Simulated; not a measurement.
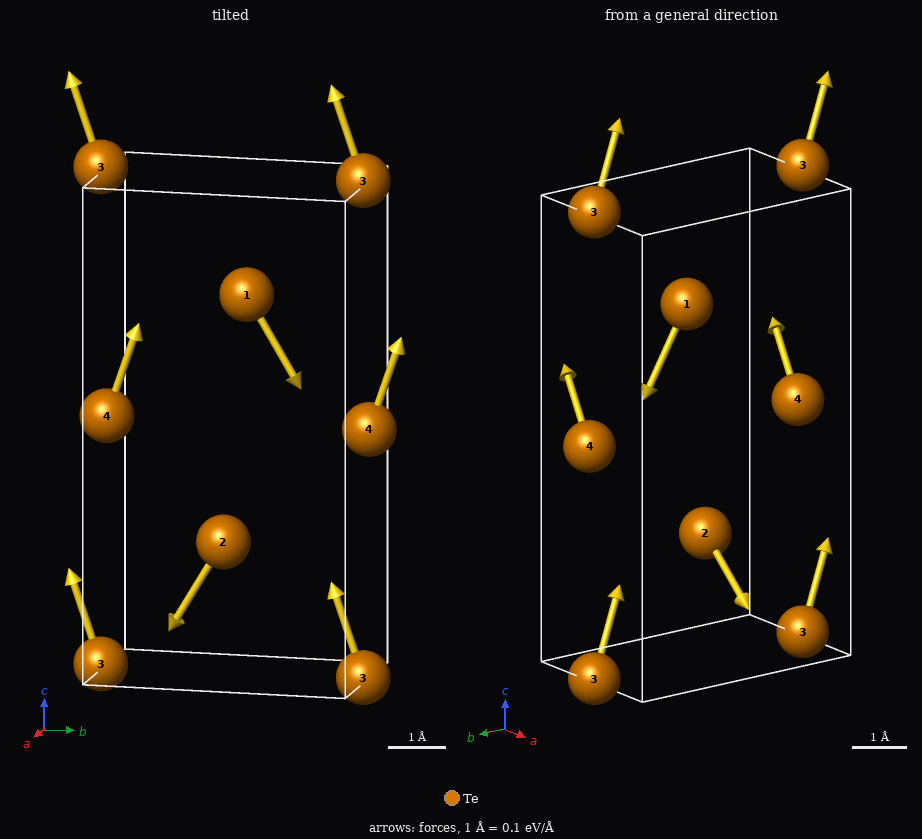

Spheres-only representation of a periodic structure, projected slightly off an axis and from a general direction. The box is the simulation cell; atoms on or close to its faces, edges and corners are drawn wherever they repeat. The arrows are the computed forces on the atoms.

System: Te. All computed values are from the program, DFT PBE, scalar-relativistic, plane waves, PAW. Settings: plane waves up to 420 eV, a 14×10×6 grid in reciprocal space, Gaussian smearing of 0.1 eV, no spin polarisation.

**Do the forces show a relaxed structure?**

No. The atoms still feel forces of up to about 0.15 eV/Å, above a usual threshold of 0.01 to 0.03 eV/Å.

The structure was taken from a structure listed in the Materials Project. The cell was then strained or its atoms displaced on purpose. It went into a calculation with the program.

Time and hardware: the PBE single point behind this (4 atoms in its input) took 87 s on one thread (processor not recorded). The command was `dft run input.yaml --threads 1 --pin off --max-ram 1331MiB --backend cpu --events-out ev --progress --plain --runs-dir out`. The program was a development build.
